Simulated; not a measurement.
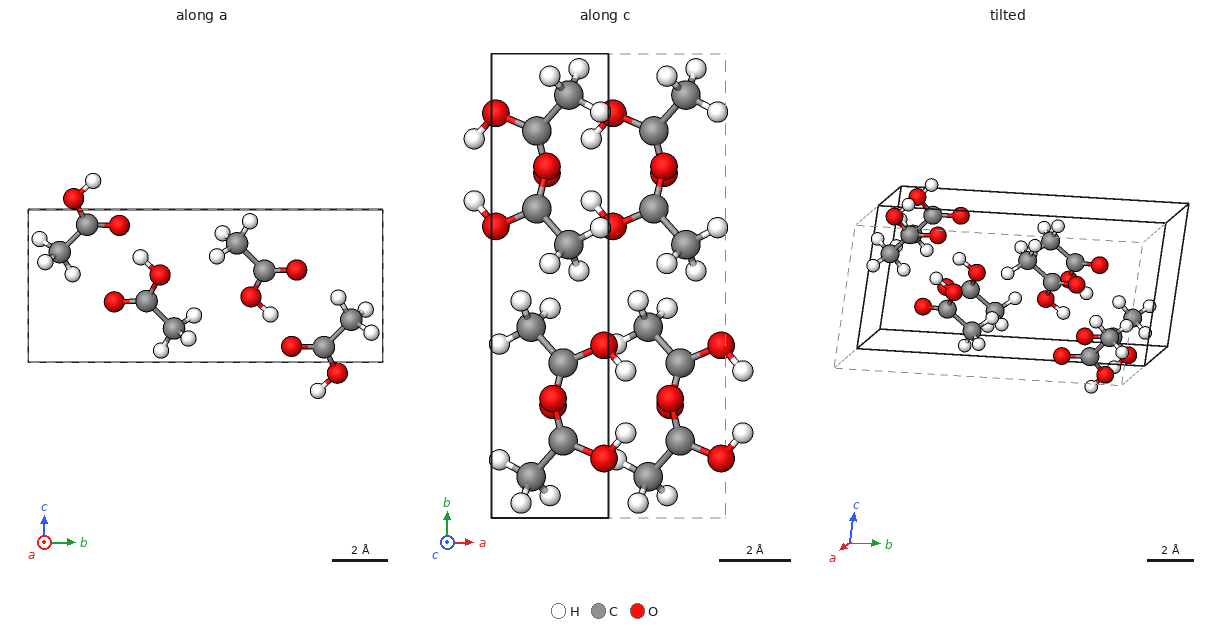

Drawn in the ball-and-stick manner and seen along the a axis, along the c axis and slightly off an axis. Solid lines give the conventional unit cell, repeated here 2×1×1 times. Finite groups of bonded atoms are drawn whole. Cell: a = 3.940 Å, b = 13.131 Å, c = 6.729 Å, α = 90.00°, β = 122.81°, γ = 90.00°.

What can be read from this drawing?

- It has the composition H2CO.
- Space group P2_1/c (No. 14), lattice primitive monoclinic.
- In the cell are 16 H, 8 C, 8 O, which makes 8 formula units.
- C takes two kinds of site: 4e with two O and one C in a distorted trigonal planar arrangement (about 1.2 to 1.3 Å to O, 1.5 Å to C); 4e with three H and one C in a distorted tetrahedral arrangement (about 1.1 Å to H, 1.5 Å to C). O takes two kinds of site: 4e with one H and one C in a bent arrangement (about 1.0 Å to H, 1.3 Å to C); 4e with one C at about 1.2 Å.
- Coordination numbers (contacts within bonding distance): H 1.
- The bonds build separate H4C2O2 groups.

Provenance: a structure based on an entry of the Crystallography Open Database. The geometry comes from a coarse first relaxation with DFT PBE+D3(BJ), scalar-relativistic, plane waves, PAW.

Time and hardware: the PBE+D3(BJ) cell relaxation behind this (32 atoms in its input) took 53 s on 8 threads of Intel Xeon Platinum 8375C (Ice Lake), with a peak memory of 1.6 GiB. The command was `dft run input.yaml --threads 8 --pin off --max-ram 16384MiB --backend cpu --events-out ev --progress --plain --runs-dir out`. The host was shared with other jobs. The program was a development build.
